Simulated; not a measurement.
System: BaTe, space group Fm-3m (No. 225).

Structure:
```xyz
2
Lattice="0.0000 3.4100 3.4100 3.4100 0.0000 3.4100 3.4100 3.4100 0.0000" Properties=species:S:1:pos:R:3 pbc="T T T"
Ba    0.0000    0.0000    0.0000
Te    3.4100    3.4100    3.4100
```

How it was computed, with an electronic-structure code: periodic Kohn-Sham DFT of a crystal at fixed atoms, scaled to the stated factor times the given cell; pressure positive in compression. Level: PBE.

```
       setting            value
        method  frozen-core PAW
    relativity           scalar
        k mesh         10×10×10
   occupations      Fermi–Dirac
smearing width          0.05 eV
   wave cutoff           420 eV
       PAW set           soft_2
```

V(given) is 39.65 Å³/atom.

What does the calculation give for the pressure against V/V(given)? The V/V(given) takes the values 0.950, 0.975, 1.000, 1.025, 1.050.

The pressure falls from 6.324 GPa at V/V(given) 0.950 to 1.842 GPa at 1.050.

| V/V(given) | pressure (GPa) |
| --- | --- |
| 0.950 | 6.324 |
| 0.975 | 4.987 |
| 1.000 | 3.807 |
| 1.025 | 2.764 |
| 1.050 | 1.842 |

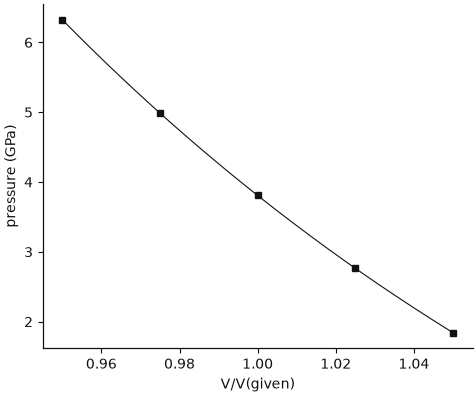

Note: no spin-orbit coupling on heavy atoms; the volumes run don't bracket the minimum of the energy, so any equilibrium value is extrapolated.

Timing: 5 timed runs behind this (inputs of 2 atoms) took 6 to 18 s of wall time each (median 6.8 s), on one thread (processor not recorded). Launch command: `dft run input.yaml --threads 1 --pin off --max-ram 2048MiB --backend cpu --events-out ev --progress --plain --runs-dir out`. The program was a development build.
